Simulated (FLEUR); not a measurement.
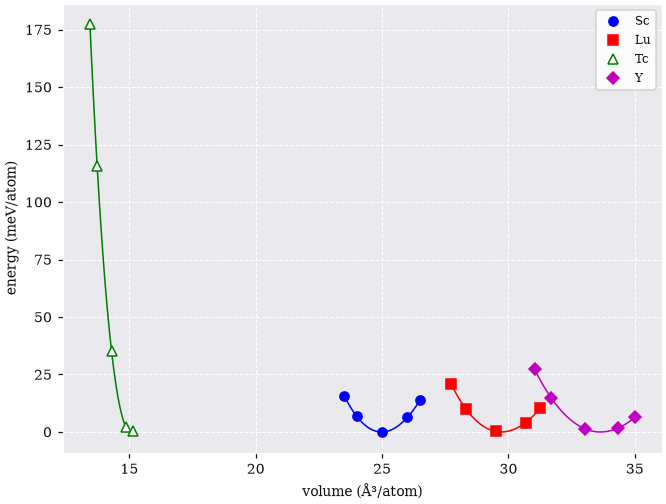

The picture above shows the energy against volume, with one curve for each element, for Lu, Sc, Tc and Y (all in space group P6_3/mmc (No. 194)).

Calculation (FLEUR MaX-R8.1 (later development tree)): all-electron LAPW DFT, no spin polarisation; energies at scaled volumes of the given cell, shape and fractions fixed, counted from the fit's minimum, third-order Birch-Murnaghan fit. Level: BLYP.

occupations Fermi–Dirac; smearing width 0.05 eV; potentials all electron.

Settings that differ: Sc: k mesh 9×9×5; Lu: k mesh 9×9×5; Tc: k mesh 11×11×6; Y: k mesh 8×8×5.

### Order the curves by fitted equilibrium volume, smallest first.

Tc 15.060, Sc 24.983, Lu 29.716, Y 33.639 Å³/atom.

### Order the curves by fitted bulk modulus, smallest first.

Y 38.9, Lu 44.9, Sc 52.5, Tc 264.4 GPa.

Caveats: shape and atomic fractions are frozen while scaling, which makes layered, chain and framework solids too stiff.
